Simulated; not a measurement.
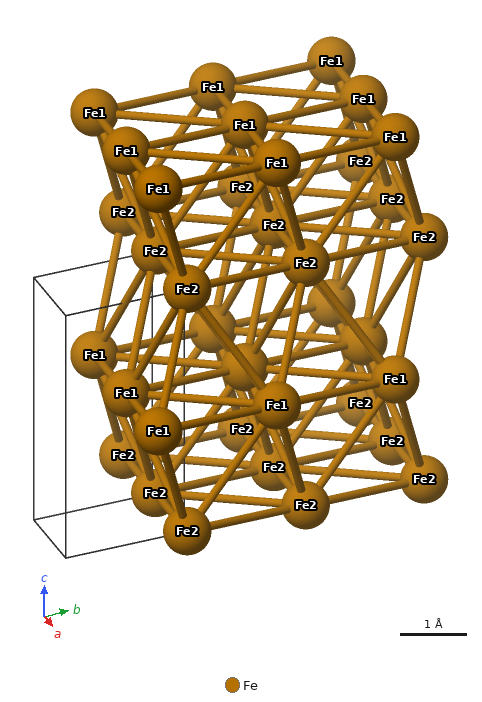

Figure 1. The structure (ball-and-stick view of the cell of the calculation, repeated 3 × 3 × 2, seen slightly off an axis; atoms are numbered from 1 in the order of the input). Near neighbours in the crystal (not all of them lie inside the picture): Fe has 12 Fe at 2.38 to 2.43 Å.

**Two runs on Fe**

System: Fe (2 atoms in the cell).
Method of the first run: Kohn-Sham DFT of a periodic cell, PBE, JTH PAW, spin-polarised (unnamed code).

The structure derives from a Materials Project entry. Text and figures count atoms from 1; the logs count them from 0 in places.

## The input, the first run
```yaml
crystal:
  lattice:
    - [2.4341575853, 0.0, 0.0]
    - [-1.2170787927, 2.1080423057, 0.0]
    - [0.0, 0.0, 3.84193447]
  atoms:
    - { symbol: Fe, position: [0.6666666667, 0.3333333333, 0.75], spin: 3.0 }
    - { symbol: Fe, position: [0.3333333333, 0.6666666667, 0.25], spin: 3.0 }
hamiltonian:
  xc: pbe
  pseudopotentials: { kind: paw, source: jth }
magnetization:
  spin_polarized: true
kpoints:
  mp_grid: { grid: [12, 12, 7] }
scf:
  occupations: { method: fermi_dirac, width: 0.05 }
output:
  forces: true
  stress: true
  eigenvalues: true
  write_density: true
  write_potential: true
  elf: true
  volumetric_format: npy
```

Command:
```bash
dft run input.yaml --threads 2 --pin off --max-ram 5120MiB --backend cpu --events-out ev --progress --plain --runs-dir out
```

Hardware: 2 threads of Arm Neoverse V1, 24 GiB of memory available, shared host.

## Output, shortened to warnings, some set-up lines, iterations and results (the first run)
```
Warning: [file] the checks of this Fe dataset prove no rule for summing its radial tables, as where they were carried onto another mesh than they were made on, and Gregory's rule is taken, under which a leading mesh point left out moves its sums only by what lay on the interval it spanned. That does not make them correct, and they differ from Quantum ESPRESSO's on this file; a re-export a …
WARN: the starting moments were not kept: the SCF closed with an absolute magnetisation of 3.5e-7 μB, where they sum to 6 μB in size (2 sites). That is at most 0.1 of that sum. Measured as dr2_m measures the in/out step, that magnetisation stands 6.3e-14 eV from none, at or under the dr2_threshold of 1.0e-7 eV: it is no larger than a step whose dr2_m would equal this threshold. The system may …
Basis set: ecut = 1320 eV, 2153 PW (Γ), exchange–correlation on 60×60×96 points (8 copies of the dense FFT grid, shifted against one another)
Symmetry: 24 space group operations
k-points: 76 of 1008
Initial density: superposition of atomic densities (chi_scale 0.1, normalization cell)
[...]
SCF iter   1: F=—  HF=-8963.432632 eV  |F-HF|=—  |Δ(HF+E_count)|=         —  Δρ=3.34e-1 (↑3.34e-1 ↓1.65e-1)  dr2=6.69e0  dr2_m=1.05e1  M=0.716 μB ∫|m|=0.716 μB  β_m=0.30  …
SCF iter   2: F=—  HF=-8961.043560 eV  |F-HF|=—  |Δ(HF+E_count)|=    2.39e0  Δρ=2.12e-1 (↑2.12e-1 ↓1.34e-1)  dr2=1.57e0  dr2_m=5.24e0  M=0.662 μB ∫|m|=0.662 μB  β_m=0.56  …
SCF iter   3: F=—  HF=-8960.438628 eV  |F-HF|=—  |Δ(HF+E_count)|=   6.05e-1  Δρ=9.45e-2 (↑9.45e-2 ↓2.71e-2)  dr2=1.37e0  dr2_m=4.53e-1  M=0.175 μB ∫|m|=0.179 μB  β_m=0.53  …
SCF iter   4: F=—  HF=-8959.912162 eV  |F-HF|=—  |Δ(HF+E_count)|=   5.26e-1  Δρ=5.19e-3 (↑3.01e-3 ↓5.19e-3)  dr2=1.09e-3  dr2_m=2.42e-3  M=0.041 μB ∫|m|=0.062 μB  β_m=0.63  …
SCF iter   5: F=—  HF=-8959.922621 eV  |F-HF|=—  |Δ(HF+E_count)|=   1.05e-2  Δρ=2.66e-3 (↑2.66e-3 ↓1.71e-3)  dr2=7.43e-4  dr2_m=6.47e-4  M=-0.003 μB ∫|m|=0.013 μB  β_m=0.82  …
SCF iter   6: F=—  HF=-8959.927468 eV  |F-HF|=—  |Δ(HF+E_count)|=   4.85e-3  Δρ=1.12e-3 (↑5.75e-4 ↓1.12e-3)  dr2=4.16e-4  dr2_m=2.12e-5  M=0.003 μB ∫|m|=0.007 μB  β_m=0.91  …
SCF iter   7: F=—  HF=-8959.927938 eV  |F-HF|=—  |Δ(HF+E_count)|=   4.69e-4  Δρ=1.59e-4 (↑1.00e-4 ↓1.59e-4)  dr2=6.03e-7  dr2_m=3.02e-6  M=0.001 μB ∫|m|=0.001 μB  β_m=0.95  …
SCF iter   8: F=—  HF=-8959.927937 eV  |F-HF|=—  |Δ(HF+E_count)|=   2.91e-7  Δρ=4.54e-5 (↑4.54e-5 ↓1.77e-5)  dr2=5.98e-7  dr2_m=3.61e-8  M=0.000 μB ∫|m|=0.000 μB  β_m=0.98  …
SCF iter   9: F=—  HF=-8959.927938 eV  |F-HF|=—  |Δ(HF+E_count)|=   1.71e-7  Δρ=8.20e-6 (↑4.14e-6 ↓8.20e-6)  dr2=2.25e-8  dr2_m=8.25e-10  M=0.000 μB ∫|m|=0.000 μB  β_m=0.90  …
SCF iter  10: F=—  HF=-8959.927938 eV  |F-HF|=—  |Δ(HF+E_count)|=   5.63e-9  Δρ=1.57e-6 (↑5.99e-7 ↓1.57e-6)  dr2=6.71e-10  dr2_m=4.87e-11  M=0.000 μB ∫|m|=0.000 μB  β_m=0.95  …
SCF iter  11: F=-8959.927938 eV  HF=-8959.927938 eV  |F-HF|=5.46e-12  |Δ(HF+E_count)|=  2.09e-10  Δρ=6.31e-8 (↑5.55e-8 ↓6.31e-8)  dr2=1.18e-12  dr2_m=1.70e-14  M=0.000 μB …
SCF 1 converged in 11 iterations: F = -8959.927938 eV  dr2 = 1.18e-12
WARN: the starting moments were not kept: the SCF closed with an absolute magnetisation of 3.5e-7 μB, where they sum to 6 μB in size (2 sites). That is at most 0.1 of that sum. Measured as dr2_m measures the in/out step, that magnetisation stands 6.3e-14 eV from none, at or under the dr2_threshold …
SCF converged after 11 iterations
Magnetization: 0.0000 μB (16.0000 up, 16.0000 down)
Absolute magnetization: 0.0000 μB (∫|ρ↑−ρ↓|, with the PAW one-centre terms)
Spin contamination: 0.0000 ħ² per cell (⟨S²⟩ above its minimum at these occupations)
Per-site moments (μB) at R_I (Å): [(1.497286651994945e-7, 0.9818155270763972), (1.497286654027662e-7, 0.9818155270763972)]
Free energy (F): -8959.927938 eV
Harris-Foulkes:  -8959.927938 eV  (|F-HF|=5.46e-12)
Internal energy: -8959.908181 eV  (E = F + TS)
E sigma→0 (E₀):  -8959.918059 eV
Entropy (-TS):   -0.019757 eV (-9.878 meV/atom)
Fermi energy:    23.856176 eV
--- Per-component energies (eV) ---
  E_band       = -267.670529
  E_kinetic    = 673.531459
  E_local      = -2829.995489  (includes V_loc(G=0)·N_el)
  E_nonlocal   = -534.427590
  E_hartree    = 1158.811984
  E_xc         = -189.902817
  E_vxc        = -247.603447  (∫ρ·V_xc dr)
  E_paw        = -2273.256037  (= ΣΔE_a)
  E_vpaw       = 353.200669  (= ΣTr[D̂ρ^β])
[...]
```

The input of the second run differs as follows (lines with − go, lines with + come):
```diff
-  pseudopotentials: { kind: paw, source: jth }
+  pseudopotentials: { kind: paw }
-  mp_grid: { grid: [12, 12, 7] }
+  mp_grid: { grid: [9, 9, 5] }
```

How does the second run compare with the first run?

The total energies belong to different models, so their difference says nothing on which is more stable or more accurate. The pressure goes from 9.78 to 10.43 GPa. The number of SCF iterations is the same. The default cutoff goes from 1320 to 420 eV with the change. The irreducible k-points go from 76 to 36. The plane waves at Γ go from 2153 to 391. On the same kind of shared host the second run took about 0.2 times as long.

## Output, shortened to warnings, some set-up lines, iterations and results (the second run)
```
WARN: the starting moments were not kept: the SCF closed with an absolute magnetisation of 2.4e-6 μB, where they sum to 6 μB in size (2 sites). That is at most 0.1 of that sum. Measured as dr2_m measures the in/out step, that magnetisation stands 4.9e-12 eV from none, at or under the dr2_threshold of 1.0e-7 eV: it is no larger than a step whose dr2_m would equal this threshold. The system may …
Basis set: ecut = 420 eV, 391 PW (Γ), exchange–correlation on 36×36×54 points (8 copies of the dense FFT grid, shifted against one another)
Symmetry: 24 space group operations
k-points: 36 of 405
Initial density: superposition of atomic densities (chi_scale 0.1, normalization cell)
[...]
SCF iter   1: F=—  HF=-8963.855436 eV  |F-HF|=—  |Δ(HF+E_count)|=         —  Δρ=4.22e-1 (↑4.22e-1 ↓2.34e-1)  dr2=5.58e0  dr2_m=1.91e1  M=0.473 μB ∫|m|=0.544 μB  β_m=0.30  …
SCF iter   2: F=—  HF=-8960.556806 eV  |F-HF|=—  |Δ(HF+E_count)|=    3.30e0  Δρ=2.62e-1 (↑2.62e-1 ↓2.01e-1)  dr2=7.06e-1  dr2_m=9.62e0  M=0.448 μB ∫|m|=0.496 μB  β_m=0.60  …
SCF iter   3: F=—  HF=-8962.115983 eV  |F-HF|=—  |Δ(HF+E_count)|=    1.56e0  Δρ=1.40e-1 (↑1.40e-1 ↓4.48e-2)  dr2=3.74e0  dr2_m=5.13e-1  M=0.078 μB ∫|m|=0.121 μB  β_m=0.49  …
SCF iter   4: F=—  HF=-8960.759914 eV  |F-HF|=—  |Δ(HF+E_count)|=    1.36e0  Δρ=1.80e-2 (↑4.22e-3 ↓1.80e-2)  dr2=5.01e-2  dr2_m=9.49e-3  M=0.047 μB ∫|m|=0.074 μB  β_m=0.74  …
SCF iter   5: F=—  HF=-8960.827984 eV  |F-HF|=—  |Δ(HF+E_count)|=   6.81e-2  Δρ=1.11e-2 (↑7.83e-3 ↓1.11e-2)  dr2=4.26e-2  dr2_m=5.65e-4  M=0.016 μB ∫|m|=0.029 μB  β_m=0.87  …
SCF iter   6: F=—  HF=-8960.825359 eV  |F-HF|=—  |Δ(HF+E_count)|=   2.63e-3  Δρ=7.26e-4 (↑7.26e-4 ↓5.19e-4)  dr2=2.09e-4  dr2_m=2.35e-6  M=0.001 μB ∫|m|=0.002 μB  β_m=0.81  …
SCF iter   7: F=—  HF=-8960.825477 eV  |F-HF|=—  |Δ(HF+E_count)|=   1.18e-4  Δρ=2.64e-4 (↑2.64e-4 ↓7.98e-5)  dr2=6.83e-6  dr2_m=3.14e-6  M=0.001 μB ∫|m|=0.002 μB  β_m=0.90  …
SCF iter   8: F=—  HF=-8960.825475 eV  |F-HF|=—  |Δ(HF+E_count)|=   1.41e-6  Δρ=5.14e-5 (↑3.84e-5 ↓5.14e-5)  dr2=8.67e-8  dr2_m=2.81e-7  M=0.000 μB ∫|m|=0.000 μB  β_m=0.84  …
SCF iter   9: F=—  HF=-8960.825475 eV  |F-HF|=—  |Δ(HF+E_count)|=   7.82e-9  Δρ=1.38e-5 (↑1.38e-5 ↓8.30e-6)  dr2=4.85e-8  dr2_m=5.40e-9  M=0.000 μB ∫|m|=0.000 μB  β_m=0.92  …
SCF iter  10: F=—  HF=-8960.825475 eV  |F-HF|=—  |Δ(HF+E_count)|=   3.72e-8  Δρ=2.35e-6 (↑2.35e-6 ↓6.80e-7)  dr2=1.16e-9  dr2_m=1.66e-10  M=0.000 μB ∫|m|=0.000 μB  β_m=0.90  …
SCF iter  11: F=-8960.825475 eV  HF=-8960.825475 eV  |F-HF|=4.73e-11  |Δ(HF+E_count)|=  5.55e-10  Δρ=3.90e-7 (↑3.90e-7 ↓2.74e-7)  dr2=5.26e-11  dr2_m=1.40e-12  M=0.000 μB …
SCF 1 converged in 11 iterations: F = -8960.825475 eV  dr2 = 5.26e-11
WARN: the starting moments were not kept: the SCF closed with an absolute magnetisation of 2.4e-6 μB, where they sum to 6 μB in size (2 sites). That is at most 0.1 of that sum. Measured as dr2_m measures the in/out step, that magnetisation stands 4.9e-12 eV from none, at or under the dr2_threshold …
SCF converged after 11 iterations
Magnetization: 0.0000 μB (16.0000 up, 16.0000 down)
Absolute magnetization: 0.0000 μB (∫|ρ↑−ρ↓|, with the PAW one-centre terms)
Spin contamination: 0.0000 ħ² per cell (⟨S²⟩ above its minimum at these occupations)
Per-site moments (μB) at R_I (Å): [(1.0516809389264265e-6, 0.9818155270763972), (1.0516809390055417e-6, 0.9818155270763972)]
Free energy (F): -8960.825475 eV
Harris-Foulkes:  -8960.825475 eV  (|F-HF|=4.73e-11)
Internal energy: -8960.809407 eV  (E = F + TS)
E sigma→0 (E₀):  -8960.817441 eV
Entropy (-TS):   -0.016069 eV (-8.034 meV/atom)
Fermi energy:    22.003779 eV
--- Per-component energies (eV) ---
  E_band       = -327.908959
  E_kinetic    = 713.240052
  E_local      = -3768.204975  (includes V_loc(G=0)·N_el)
  E_nonlocal   = 425.453447
  E_hartree    = 1600.048900
  E_xc         = -239.994077
  E_vxc        = -309.358137  (∫ρ·V_xc dr)
  E_paw        = -2726.685033  (= ΣΔE_a)
  E_vpaw       = -589.139642  (= ΣTr[D̂ρ^β])
[...]
```

## The two runs side by side

| quantity | the first run | the second run |
| --- | --- | --- |
| outcome | converged | converged |
| free energy per atom (eV) | −4479.9640 | −4480.4127 |
| energy per atom, smearing taken to zero (eV) | −4479.9590 | −4480.4087 |
| gap on the mesh (eV) | 0.00 | 0.00 |
| net moment of the cell (μB) | 0.00 | 0.00 |
| absolute moment of the cell (μB) | 0.00 | 0.00 |
| pressure (GPa) | 9.78 | 10.43 |
| largest force (eV/Å) | 0.000 | 0.000 |
| SCF iterations | 11 | 11 |
| irreducible k-points | 76 | 36 |
| plane waves at Γ | 2153 | 391 |
| wall time (shared host) | 13 s | 2.6 s |

For both runs: Warnings: starting moments were lost or changed. For the first run: The cell is under a pressure of 9.8 GPa at this level, so it is not at its volume of zero pressure. For the second run: The cell is under a pressure of 10.4 GPa at this level, so it is not at its volume of zero pressure.
